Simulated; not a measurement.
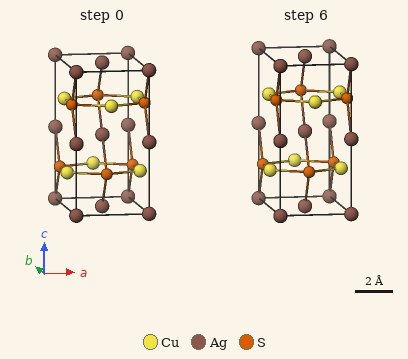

The structure of a crystal of CuAgS (set up in Cmc2_1) before (left) and after (right) a relaxation, at one scale.

A ball-and-stick model of the conventional cell (2 times the calculation's cell), seen slightly off an axis. Lengths and directions refer to the drawn axes.

Method: DFT, PAW plane waves, r2SCAN. (plane-wave cutoff 500 eV; k-point mesh 5 × 5 × 3; occupations fermi dirac; smearing width 0.1 eV; no spin polarisation; cell and atoms relaxed; at most 40 steps)

### Summarise the run.

The largest moves relative to the cell, 0.26 Å, are those of Cu atoms. Largest moves by element: Cu 0.26 Å, S 0.15 Å, Ag 0.03 Å. Cell: a 4.036 → 3.931 Å (−2.6 %), b 6.580 → 6.769 Å (+2.9 %), c 7.923 → 8.273 Å (+4.4 %). Volume +4.6 %. Among the contacts that change: Cu–S 2.323 → 2.277 Å, Ag–S 2.422 → 2.445 Å, Cu–S 2.238 → 2.256 Å. Bond angles that change, for instance: Cu–S–Cu 128.8° → 121.2°, S–Cu–S 128.8° → 121.2°, Ag–S–Ag 109.2° → 115.6°. The space group (tolerance 0.01 Å) goes from Cmc2_1 (No. 36) to Cmcm (No. 63). After 5 accepted moves (6 points after the start) the energy has fallen by 9.3 meV per atom. Largest force component: 0.19 eV/Å at the start, 0.001 eV/Å at the end. The pressure goes from 1.83 to 0.01 GPa. The SCF was repeated once at an unchanged geometry on a basis and grid sized afresh for the cell, which shifted the energy by 0.5 meV per atom at most. Cost: 83 s on 1 thread of Intel(R) Xeon(R) 6975P-C (Granite Rapids), with other jobs on the host, peak memory 0.69 GiB.
